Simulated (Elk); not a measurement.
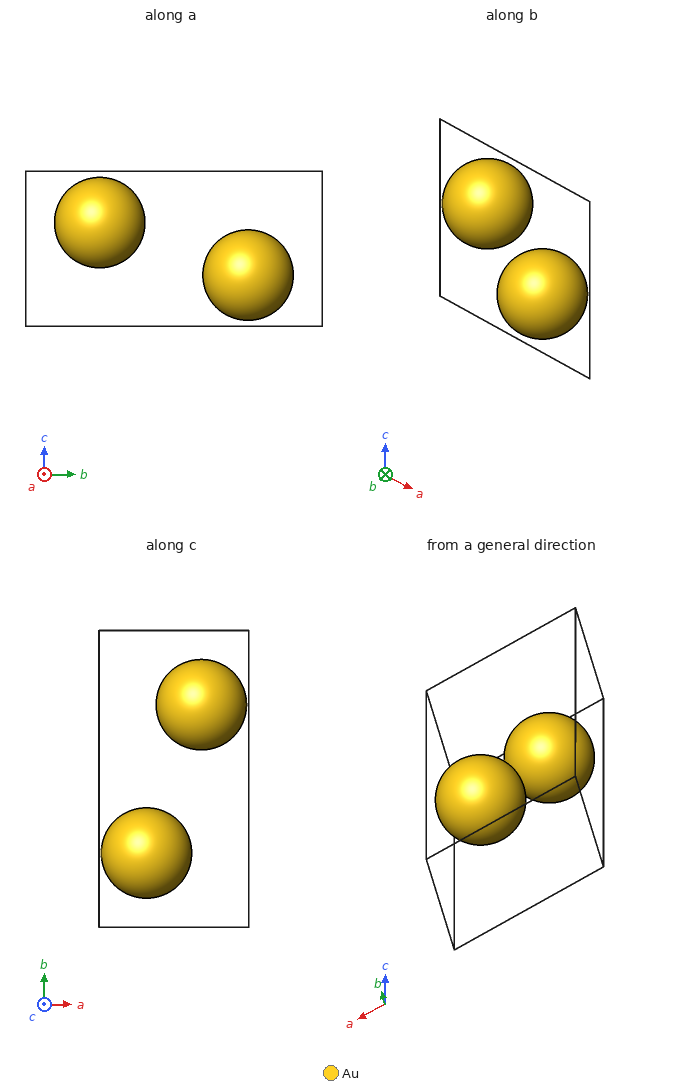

The figure gives a spheres-only picture of the atoms, viewed along the a axis, along the b axis, along the c axis and from a general direction. The edges of the conventional unit cell are marked.

The box has a = 2.823 Å, b = 4.893 Å, c = 2.920 Å, α = 90.00°, β = 118.91°, γ = 90.00°.

> How many atoms make up the cell?

2 (gold), counting shared atoms by their share.

> Name the space group.

P2_1/m (No. 11), with Au on 2e.

The structure comes from a structure listed in the Materials Project. The cell was then strained or its atoms displaced on purpose. A calculation with Elk used it as input.

Cost: the Elk run behind this (2 atoms in its input) needed 5.7 min (wall time) on one thread of Arm Neoverse N1. Launch command: `OMP_NUM_THREADS=1 elk`. The host was shared with other jobs.
